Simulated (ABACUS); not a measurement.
**Energy of MnH2O2 along an even scaling of the cell**

System: MnH2O2 (P-3m1, 5 atoms in the cell).
Method: Kohn-Sham DFT of a periodic cell, PBE, PseudoDojo NC SR 0.4.1 PBE standard, spin-polarised (ABACUS 3.10.1).

The 7 runs differ only in the geometry, by an even scaling of the cell at fixed fractional positions. The structure derives from an entry of the Crystallography Open Database.

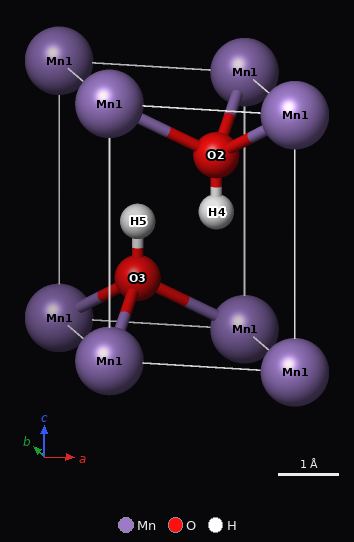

Figure 1. The structure of run 4 (ball-and-stick view of the cell of the calculation, seen slightly off an axis; atoms are numbered from 1 in the order of the input).

### The input of run 4
```
INPUT_PARAMETERS
suffix              MnH2O2
calculation         scf
basis_type          pw
pseudo_dir          ./
symmetry            1
dft_functional      pbe
ecutwfc             97
pseudo_rcut         10
nspin               2
nbands              21
ks_solver           dav
smearing_method     fd
smearing_sigma      0.00367493
scf_thr             1e-08
scf_nmax            100
mixing_type         broyden
mixing_beta         0.4
cal_force           1
cal_stress          1
kpar                4
```

### File STRU of run 4
```
ATOMIC_SPECIES
Mn 54.9380 Mn.upf
O 15.9990 O.upf
H 1.0080 H.upf

LATTICE_CONSTANT
1.8897261246

LATTICE_VECTORS
3.2500000000 0.0000000000 0.0000000000
-1.6250000000 2.8145825623 0.0000000000
0.0000000000 0.0000000000 4.4800000000

ATOMIC_POSITIONS
Direct

Mn
0.0
1
0.0000000000 0.0000000000 0.0000000000 1 1 1 mag 4

O
0.0
2
0.6666666667 0.3333333333 0.7740000000 1 1 1 mag 0
0.3333333333 0.6666666667 0.2260000000 1 1 1 mag 0

H
0.0
2
0.6666666667 0.3333333333 0.5540000000 1 1 1 mag 0
0.3333333333 0.6666666667 0.4460000000 1 1 1 mag 0
```

### File KPT of run 4
```
K_POINTS
0
Gamma
9 9 6 0 0 0
```

Command:
```bash
OMP_NUM_THREADS=1 mpirun -np 4 abacus > log
```

Run 6 differs from it as follows:
```diff
-3.2500000000 0.0000000000 0.0000000000
--1.6250000000 2.8145825623 0.0000000000
-0.0000000000 0.0000000000 4.4800000000
+3.2927680624 0.0000000000 0.0000000000
+-1.6463840312 2.8516207908 0.0000000000
+0.0000000000 0.0000000000 4.5389541291
```

### Results, with one run withheld

```csv
run,volume per atom (Å³),"free energy per atom, from the lowest run given (meV)",pressure (GPa),gap on the mesh (eV)
1,7.704,65.51,21.61,0.39
2,7.868,45.58,17.43,0.39
3,8.032,29.73,13.64,0.39
4,8.196,17.57,10.21,0.40
5,8.360,8.76,7.08,0.40
6,8.524,?,?,?
7,8.688,0.00,1.67,0.41
```

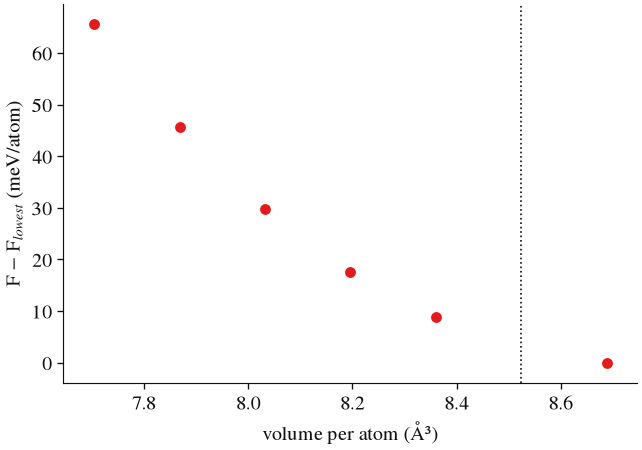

Figure 2. Free energy per atom of the runs given; the dotted line marks run 6.

What should run 6 give?

A cubic polynomial in V^(−2/3) (the Birch–Murnaghan form), fitted to the 6 runs given, misses them by under 0.01 meV per atom. With x = V^(−2/3) − 0.24731 Å⁻², it reads F = 21.978 + 3543.9 x + 1.3945e+05 x² + 24119 x³ (meV per atom). At run 6 it gives 3.00 meV per atom, and the run itself gives 3.00. The slope of the fit gives a pressure −dF/dV of 4.24 GPa there, and the run prints 4.25 GPa. The fit has no minimum inside this range.

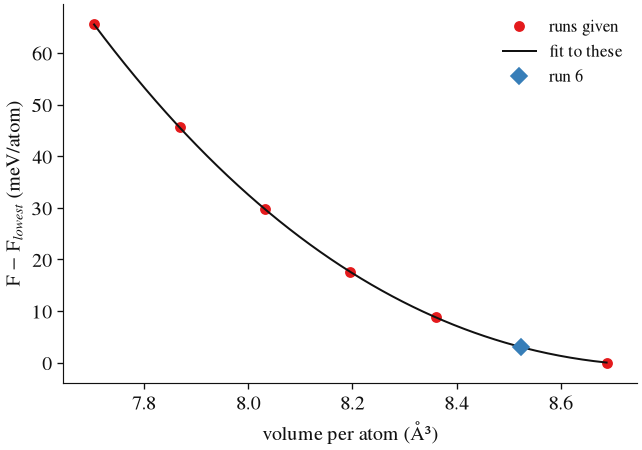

Figure 3. The fit and the withheld run.

### Some lines of the output (run 6)
```
[...]
 E_Fermi        0.6165523273         8.3886247669
 E_Fermi        0.6175918824         8.4027686392
 E_Fermi        0.6275838602         8.5387164713
 E_Fermi        0.6284065524         8.5499097735
 E_Fermi        0.6290768527         8.5590296772
 E_Fermi        0.6296972104         8.5674700767
 E_Fermi        0.6296931700         8.5674151036
 E_Fermi        0.6296833559         8.5672815762
 E_KS(sigma->0) -286.4138143613      -3896.8598612281
 E_Fermi        0.6296981619         8.5674830222
 final etot is -3896.8598968 eV
 EFERMI = 8.5674830222 eV
 TOTAL-PRESSURE: 42.462630 KBAR
 !FINAL_ETOT_IS -3896.8598967605589678 eV
```

Notes: Semilocal DFT without U tends to delocalise the d electrons of such compounds and to underestimate the gap.

Run times: 7 timed runs behind this (PBE equation of state; inputs of 5 atoms) took 34 to 38 s of wall time each (median 36 s), on 4 MPI ranks of AMD EPYC 9R14 (Zen 4). The hosts were shared with other jobs.
